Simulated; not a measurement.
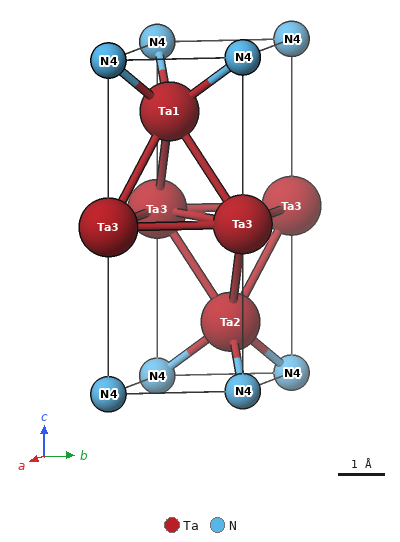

Fig. 1: The structure as given in the input (ball-and-stick view of the cell of the calculation, seen slightly off an axis; atoms are numbered from 1 in the order of the input). An atom can appear more than once, as a periodic image.

# Ta3N: a changed input and its effect

System: Ta3N (P-3m1, 4 atoms in the cell).
Method of run 1: Kohn-Sham DFT of a periodic cell, r2SCAN, built-in PAW, no spin polarisation.

The structure derives from a Materials Project entry. Text and figures count atoms from 1; the logs count them from 0 in places.

Input, run 1:
```yaml
crystal:
  lattice:
    - [2.9912429644, 0.0, 0.0]
    - [-1.4956214823, 2.5904923961, 0.0]
    - [0.0, 0.0, 7.4224470073]
  atoms:
    - { symbol: Ta, position: [0.6666666667, 0.3333333333, 0.82607] }
    - { symbol: Ta, position: [0.3333333333, 0.6666666667, 0.17393] }
    - { symbol: Ta, position: [0.0, 0.0, 0.5] }
    - { symbol: "N", position: [0.0, 0.0, 0.0] }
hamiltonian:
  xc: r2scan
  pseudopotentials: { kind: paw }
kpoints:
  mp_grid: { grid: [10, 10, 4] }
scf:
  occupations: { method: fermi_dirac, width: 0.05 }
output:
  forces: true
  stress: true
  eigenvalues: true
  write_density: true
  write_potential: true
  elf: true
  volumetric_format: npy
```

Launched with:
```bash
dft run input.yaml --threads 2 --pin off --max-ram 5632MiB --backend cpu --events-out ev --progress --plain --runs-dir out
```

Hardware: 2 threads of Arm Neoverse V2, 24 GiB of memory available, shared host.

Output, shortened to warnings, some set-up lines, iterations and results (run 1):
```
Basis set: ecut = 500 eV, 1515 PW (Γ), exchange–correlation on 96×96×240 points (64 copies of the dense FFT grid, shifted against one another)
Symmetry: 12 space group operations
k-points: 50 of 400
Initial density: superposition of atomic densities (neutral atoms: chi_scale 0, normalization atom), corrected by the library's trained network
[...]
SCF iter   1: F=—  HF=-30219.791448 eV  |F-HF|=—  |Δ(HF+E_count)|=         —  Δρ=1.09e-2  dr2=6.98e-2  dr2_τ=1.94e-1  ethr=1.77e-3  ⟨swp⟩=5.9  Hψ=5892  notcnv=0
SCF iter   2: F=—  HF=-30219.904200 eV  |F-HF|=—  |Δ(HF+E_count)|=   1.13e-1  Δρ=7.56e-3  dr2=2.52e-2  dr2_τ=1.41e-3  ethr=1.59e-4  ⟨swp⟩=2.0  Hψ=2500  notcnv=0
SCF iter   3: F=—  HF=-30219.906978 eV  |F-HF|=—  |Δ(HF+E_count)|=   2.78e-3  Δρ=3.23e-3  dr2=6.13e-3  dr2_τ=1.29e-3  ethr=5.72e-5  ⟨swp⟩=2.0  Hψ=2087  notcnv=0
SCF iter   4: F=—  HF=-30219.906294 eV  |F-HF|=—  |Δ(HF+E_count)|=   6.85e-4  Δρ=8.62e-4  dr2=7.67e-4  dr2_τ=6.48e-5  ethr=1.39e-5  ⟨swp⟩=2.0  Hψ=1729  notcnv=0
SCF iter   5: F=—  HF=-30219.906321 eV  |F-HF|=—  |Δ(HF+E_count)|=   2.78e-5  Δρ=3.33e-4  dr2=1.02e-4  dr2_τ=3.25e-6  ethr=1.74e-6  ⟨swp⟩=2.2  Hψ=1766  notcnv=0
SCF iter   6: F=—  HF=-30219.906324 eV  |F-HF|=—  |Δ(HF+E_count)|=   2.23e-6  Δρ=6.01e-5  dr2=6.69e-6  dr2_τ=1.19e-7  ethr=2.31e-7  ⟨swp⟩=2.0  Hψ=1837  notcnv=0
SCF iter   7: F=—  HF=-30219.906327 eV  |F-HF|=—  |Δ(HF+E_count)|=   3.75e-6  Δρ=2.83e-5  dr2=4.75e-7  dr2_τ=3.10e-8  ethr=1.52e-8  ⟨swp⟩=2.0  Hψ=1798  notcnv=0
SCF iter   8: F=-30219.906327 eV  HF=-30219.906327 eV  |F-HF|=3.15e-8  |Δ(HF+E_count)|=   6.78e-9  Δρ=5.03e-6  dr2=3.78e-8  dr2_τ=3.00e-9  ethr=2.27e-10  ⟨swp⟩=10.2  Hψ=9914  …
SCF 1 converged in 8 iterations: F = -30219.906327 eV  dr2 = 3.78e-8
SCF converged after 8 iterations
Free energy (F): -30219.906327 eV
Harris-Foulkes:  -30219.906327 eV  (|F-HF|=3.15e-8)
Internal energy: -30219.884645 eV  (E = F + TS)
E sigma→0 (E₀):  -30219.895486 eV
Entropy (-TS):   -0.021682 eV (-5.421 meV/atom)
Fermi energy:    19.702617 eV
--- Per-component energies (eV) ---
  E_band       = -304.836901
  E_kinetic    = 1238.154184
  E_local      = -1822.410848  (includes V_loc(G=0)·N_el)
  E_nonlocal   = 88.787351
  E_hartree    = 643.744318
  E_xc         = -675.281296
  E_vxc        = -753.406569  (∫ρ·V_xc dr)
  E_paw        = -25398.337255  (= ΣΔE_a)
  E_vpaw       = -381.640826  (= ΣTr[D̂ρ^β])
  E_aug_tail   = 0.000286  (compensation charges beyond the density's cutoff)
  E_vtau       = 38.188121  (kinetic-family band-sum trace: ∫τ·v_τ [+ j·A + Jᵃ·Aᵃ] dr)
  E_ewald      = -4292.242980
  E_core_change = -2.298405  (= ΣΔE_core)
  E_smearing   = -0.021682  (= −TS)
  E_closure    = -0.000000  (closes the sum)
  Σ components = -30219.906327   (vs F -30219.906327, Δ=0.00e0)
--- Forces (eV/Å), atoms counted from 1 ---
  atom   1  Ta     0.00000000    -0.00000000    -0.19077186
  atom   2  Ta    -0.00000000     0.00000000     0.19077186
  atom   3  Ta     0.00000000     0.00000000     0.00000000
  atom   4  N     -0.00000000    -0.00000000     0.00000000
  max |Σ_I F_I| component: 6.48e-17 eV/Å
--- Stress (GPa, compression-positive) ---
        6.075948      -0.000000      -0.000000
       -0.000000       6.075948      -0.000000
       -0.000000      -0.000000       8.728846
  P = ⅓ Tr σ = 6.9602 GPa (69.602 kbar)
```

The input of run 2 differs as follows (lines with − go, lines with + come):
```diff
-    - [2.9912429644, 0.0, 0.0]
-    - [-1.4956214823, 2.5904923961, 0.0]
-    - [0.0, 0.0, 7.4224470073]
+    - [3.0523055267, 0.0, 0.0]
+    - [-1.5261527634, 2.6433741262, 0.0]
+    - [0.0, 0.0, 7.573967174]
```

What does this change do to the results?

With the same functional and potentials, run 2 lies 7.0 meV per atom higher. The pressure goes from 6.96 to −8.66 GPa. The volume per atom goes from 14.38 to 15.28 Å³. The cell is scaled evenly with the atoms at fixed fractional positions, so −ΔP/Δ ln V estimates the bulk modulus midway between the two volumes: about 260 GPa. The number of SCF iterations is the same. The plane waves at Γ go from 1515 to 1563.

Output, shortened to warnings, some set-up lines, iterations and results (run 2):
```
Basis set: ecut = 500 eV, 1563 PW (Γ), exchange–correlation on 96×96×240 points (64 copies of the dense FFT grid, shifted against one another)
Symmetry: 12 space group operations
k-points: 50 of 400
Initial density: superposition of atomic densities (neutral atoms: chi_scale 0, normalization atom), corrected by the library's trained network
[...]
SCF iter   1: F=—  HF=-30219.784903 eV  |F-HF|=—  |Δ(HF+E_count)|=         —  Δρ=1.10e-2  dr2=9.59e-2  dr2_τ=1.65e-1  ethr=1.77e-3  ⟨swp⟩=5.9  Hψ=5857  notcnv=0
SCF iter   2: F=—  HF=-30219.875539 eV  |F-HF|=—  |Δ(HF+E_count)|=   9.06e-2  Δρ=7.27e-3  dr2=2.45e-2  dr2_τ=1.81e-3  ethr=2.18e-4  ⟨swp⟩=2.0  Hψ=2500  notcnv=0
SCF iter   3: F=—  HF=-30219.878185 eV  |F-HF|=—  |Δ(HF+E_count)|=   2.65e-3  Δρ=2.89e-3  dr2=4.65e-3  dr2_τ=9.16e-4  ethr=5.57e-5  ⟨swp⟩=2.0  Hψ=2075  notcnv=0
SCF iter   4: F=—  HF=-30219.878213 eV  |F-HF|=—  |Δ(HF+E_count)|=   2.80e-5  Δρ=1.05e-3  dr2=1.08e-3  dr2_τ=1.84e-4  ethr=1.06e-5  ⟨swp⟩=2.0  Hψ=1821  notcnv=0
SCF iter   5: F=—  HF=-30219.878170 eV  |F-HF|=—  |Δ(HF+E_count)|=   4.36e-5  Δρ=3.72e-4  dr2=1.90e-4  dr2_τ=2.81e-6  ethr=2.46e-6  ⟨swp⟩=2.0  Hψ=1571  notcnv=0
SCF iter   6: F=—  HF=-30219.878168 eV  |F-HF|=—  |Δ(HF+E_count)|=   1.32e-6  Δρ=9.53e-5  dr2=1.04e-5  dr2_τ=1.51e-7  ethr=4.31e-7  ⟨swp⟩=2.0  Hψ=1734  notcnv=0
SCF iter   7: F=—  HF=-30219.878170 eV  |F-HF|=—  |Δ(HF+E_count)|=   1.75e-6  Δρ=1.64e-5  dr2=4.60e-7  dr2_τ=2.92e-8  ethr=2.36e-8  ⟨swp⟩=2.0  Hψ=1850  notcnv=0
SCF iter   8: F=-30219.878170 eV  HF=-30219.878170 eV  |F-HF|=9.30e-9  |Δ(HF+E_count)|=   2.31e-9  Δρ=5.33e-6  dr2=2.09e-8  dr2_τ=1.62e-9  ethr=2.27e-10  ⟨swp⟩=10.1  Hψ=9767  …
SCF 1 converged in 8 iterations: F = -30219.878170 eV  dr2 = 2.09e-8
SCF converged after 8 iterations
Free energy (F): -30219.878170 eV
Harris-Foulkes:  -30219.878170 eV  (|F-HF|=9.30e-9)
Internal energy: -30219.855156 eV  (E = F + TS)
E sigma→0 (E₀):  -30219.866663 eV
Entropy (-TS):   -0.023014 eV (-5.754 meV/atom)
Fermi energy:    18.414627 eV
--- Per-component energies (eV) ---
  E_band       = -361.036429
  E_kinetic    = 1228.691883
  E_local      = -1929.373659  (includes V_loc(G=0)·N_el)
  E_nonlocal   = 86.580098
  E_hartree    = 671.905937
  E_xc         = -672.215264
  E_vxc        = -748.994735  (∫ρ·V_xc dr)
  E_paw        = -25396.771019  (= ΣΔE_a)
  E_vpaw       = -379.694169  (= ΣTr[D̂ρ^β])
  E_aug_tail   = 0.000259  (compensation charges beyond the density's cutoff)
  E_vtau       = 37.942828  (kinetic-family band-sum trace: ∫τ·v_τ [+ j·A + Jᵃ·Aᵃ] dr)
  E_ewald      = -4206.374986
  E_core_change = -2.298405  (= ΣΔE_core)
  E_smearing   = -0.023014  (= −TS)
  E_closure    = -0.000000  (closes the sum)
  Σ components = -30219.878170   (vs F -30219.878170, Δ=0.00e0)
--- Forces (eV/Å), atoms counted from 1 ---
  atom   1  Ta     0.00000000     0.00000000     0.18419747
  atom   2  Ta    -0.00000000    -0.00000000    -0.18419747
  atom   3  Ta     0.00000000    -0.00000000     0.00000000
  atom   4  N     -0.00000000     0.00000000     0.00000000
  max |Σ_I F_I| component: 4.69e-29 eV/Å
--- Stress (GPa, compression-positive) ---
       -9.346725       0.000000       0.000000
        0.000000      -9.346725       0.000000
        0.000000       0.000000      -7.280734
  P = ⅓ Tr σ = -8.6581 GPa (-86.581 kbar)
```

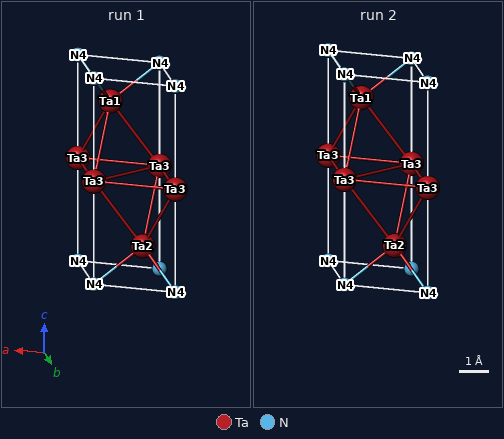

Fig. 2: The two input geometries at one scale (ball-and-stick view of the cell of the calculation, seen at an oblique angle). No atom moves by more than 0.005 Å relative to the cell. Cell: a = b 2.991 → 3.052 Å (+2.0 %), c 7.422 → 7.574 Å (+2.0 %). Volume +6.2 %. Among the contacts that change: Ta1–Ta2 3.106 → 3.170 Å, Ta1–Ta1 2.991 → 3.052 Å, Ta1–Ta3 2.973 → 3.034 Å, Ta1–N4 2.156 → 2.200 Å.

The two runs side by side:

| quantity | run 1 | run 2 |
| --- | --- | --- |
| outcome | converged | converged |
| free energy per atom (eV) | −7554.9766 | −7554.9695 |
| energy per atom, smearing taken to zero (eV) | −7554.9739 | −7554.9667 |
| gap on the mesh (eV) | 0.00 | 0.00 |
| pressure (GPa) | 6.96 | −8.66 |
| volume per atom (Å³) | 14.38 | 15.28 |
| largest force (eV/Å) | 0.191 | 0.184 |
| SCF iterations | 8 | 8 |
| irreducible k-points | 50 | 50 |
| plane waves at Γ | 1515 | 1563 |
| wall time (shared host) | 5.8 s | 5.9 s |

For both runs: Spin–orbit coupling is left out, which matters for Ta. For run 1: The cell is under a pressure of 7.0 GPa at this level, so it is not at its volume of zero pressure. For run 2: The cell is under a tension of 8.7 GPa at this level, so it is not at its volume of zero pressure.
